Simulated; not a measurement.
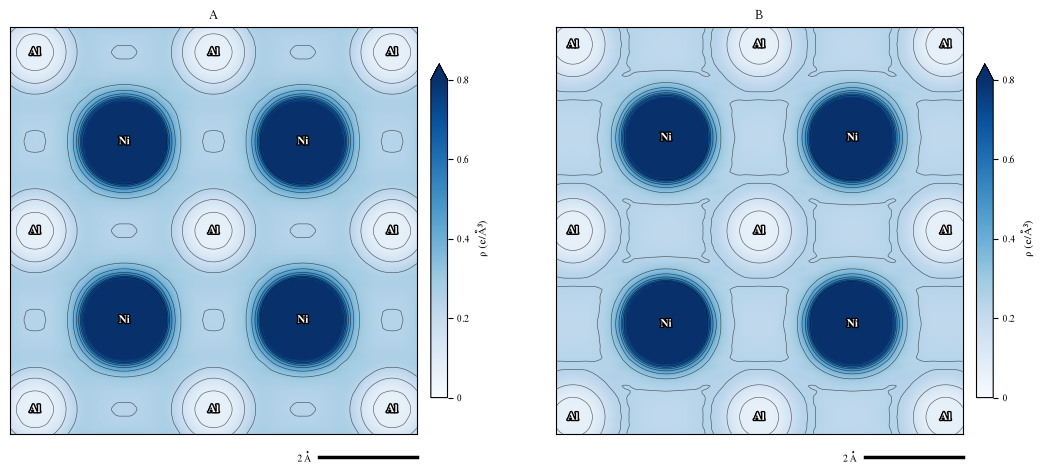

AlNi₃. The valence electron density of two cells that differ in size and shape, on the (110) plane of each (indices in the axes of the calculation cell), at one length scale and on one colour scale: B has 10.9 Å³ an atom and A 10.0.

Space group I4/mmm; a cell that goes back to a database of computed crystals (as listed there, or changed since), not necessarily the ambient phase; computed without spin polarisation.

Level of theory: DFT PBEsol, scalar-relativistic, plane waves, PAW.

In a PAW calculation such maps are meaningful between the atoms, not at the nuclei.

The larger cell:

```xyz
4
Lattice="0.0000 2.6865 3.0223 2.6865 0.0000 3.0223 2.6865 2.6865 0.0000" Properties=species:S:1:pos:R:3 pbc="T T T"
Al    2.6865    2.6865    3.0223
Ni    1.3432    1.3432    1.5111
Ni    0.0000    0.0000    0.0000
Ni    4.0297    4.0297    4.5334
```

The smaller cell: a = 3.970 Å, b = 3.970 Å, c = 3.641 Å, α = 62.71°, β = 62.71°, γ = 54.59°.

Question: What changes from the larger cell to the smaller?

Answer: From the larger cell to the smaller, one Al–Ni contact goes from 2.69 to 2.57 Å, and the density at its midpoint from 0.26 to 0.29 e/Å³; the pressure goes from 1.0 to 22 GPa.

Cost: of two timed runs behind this (PBEsol single point; inputs of 4 atoms), the shorter needed 11 s of wall time and the longer 13 s, on 2 threads of Intel Xeon Platinum 8488C (Sapphire Rapids). Launch command: `dft run input.yaml --threads 2 --pin off --max-ram 5120MiB --backend cpu --events-out ev --progress --plain --runs-dir out`. The hosts were shared, so the times are rough. The program was a development build.
